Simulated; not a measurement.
Al7Ga8SiN16 (cell charge +1, with a compensating background) (cell with a defect)

```xyz
32
Lattice="-6.3365 0.0000 -4.4631 6.3365 0.0000 -4.4631 0.0000 -6.3365 4.4631" Properties=species:S:1:pos:R:3 pbc="T T T"
Si    4.7524   -1.5841   -2.2316
Al   -1.5841   -4.7446    2.2115
Al    1.5920   -1.5841   -2.2115
Al    1.5763   -1.5841   -6.6746
Al    1.5841   -4.7524    2.2316
Al    1.5841   -4.7524   -2.2316
Al   -1.5841   -1.5841   -2.2316
Al   -1.5841   -4.7602   -2.2517
Ga    0.0143   -3.1545   -4.4598
Ga    6.3227   -6.3224   -0.0033
Ga   -3.1825   -3.1545   -4.4598
Ga   -3.1544   -3.1825   -0.0033
Ga   -3.1825   -0.0138   -4.4598
Ga    3.1821   -6.3224   -0.0033
Ga   -0.0139   -3.1825   -0.0033
Ga    0.0142   -0.0138   -4.4598
N     4.7524   -3.0749   -1.2291
N    -1.5841   -6.3207    3.2902
N     1.5778   -3.1647   -1.1587
N    -4.7461   -3.1647   -1.1587
N     1.5779   -0.0035   -1.1588
N     1.5904   -0.0035   -5.6219
N    -1.5841   -3.1841   -1.1728
N    -1.5841   -0.0934   -5.6923
N    -0.0934   -1.5841   -7.6971
N    -0.0036   -4.7587    1.1588
N     3.2617   -1.5841   -3.2340
N    -3.1841   -1.5841   -3.2903
N    -3.1647   -4.7461   -3.3044
N     3.1719   -4.7587   -3.3044
N     0.0158   -1.5841   -3.2903
N    -0.0035   -4.7461   -3.3044
```

These are results of DFT PBE, scalar-relativistic, plane waves, PAW, not measurements.

In a PAW calculation such maps are meaningful between the atoms, not at the nuclei.

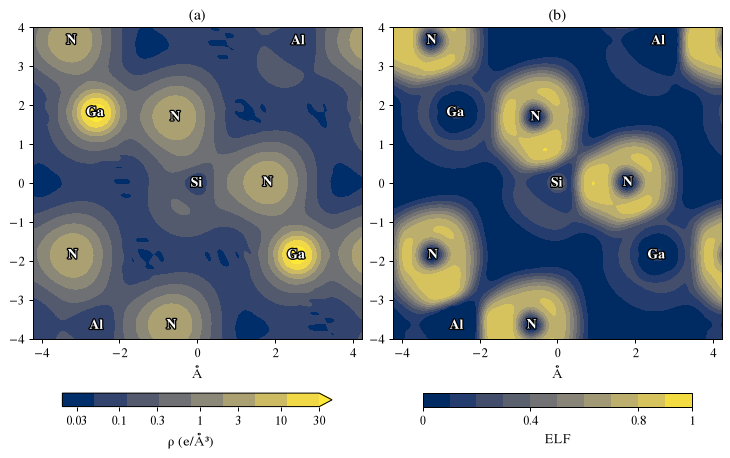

Figure 1. (a) valence pseudo-density; (b) electron localisation function on the (010) plane of the calculation cell.

**Read the bonding off the picture.**

The plane passes through Si, Al, Ga and N nuclei.
Si–N (1.80 Å): ρ is about 0.99 e/Å³ halfway; the ELF peaks at about 0.90 between the atoms; a shared but strongly polarised pair.
Al–N (1.92 Å): the density is about 0.66 e/Å³ at the midpoint; the ELF peaks at about 0.90 between the atoms, as expected for a polar covalent bond.
Ga–N (1.97 Å): the density is about 0.74 e/Å³ at the midpoint; the ELF peaks at about 0.85 in the valence shell of N, 0.7 Å from its nucleus, and is about 0.50 at the midpoint.
Ga–N (2.02 Å): ρ is about 0.67 e/Å³ halfway; the ELF peaks at about 0.85 in the valence shell of N, 0.7 Å from its nucleus, and is about 0.45 at the midpoint.
The density dies away to nearly zero in the voids.

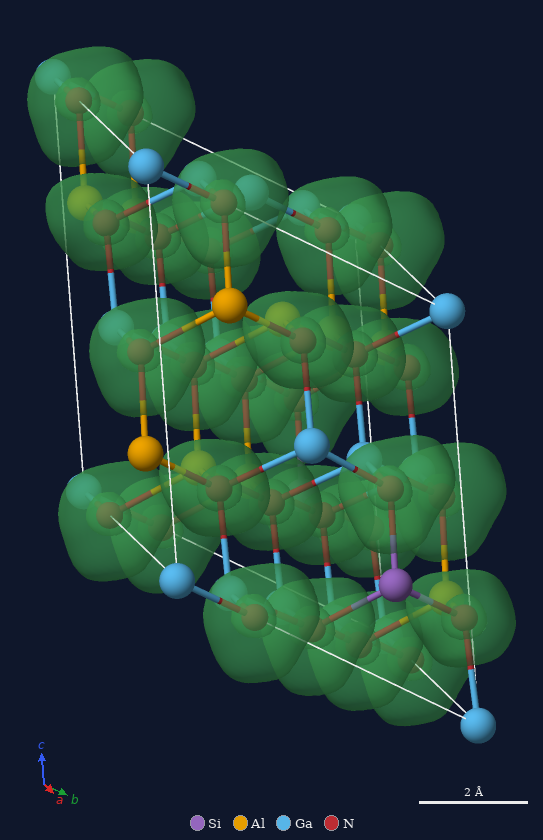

Figure 2. Isosurface of the ELF at 0.65 (green), seen slightly off an axis. Core shells and regions of very low density are left out. Sticks mark near contacts.

**Identify the bonds, lone pairs and shells in this picture.**

The ELF exceeds this value in 16 regions on N in which the atom's valence shell and bonds are merged, counted in one cell of 32 atoms. Any copies at cell faces, edges or corners count once. Profiles from the grid: Al–N (1.90 Å): the ELF peaks at about 0.90 between the atoms; a polar covalent bond.

**Does the calculation give a band gap?**

It is gapped, with a Kohn–Sham gap of 3.1 eV on the k-point mesh (the band edges may lie off the mesh, which would make the gap smaller).

The PBE relaxation behind this (32 atoms in its input) took 43 s (wall time) on 4 threads of Arm Neoverse V2, with a peak memory of 1.4 GiB. Command: `dft run input.yaml --threads 4 --pin off --max-ram 10240MiB --backend cpu --events-out ev --progress --plain --runs-dir out`. The host was shared, and the program was a development build.
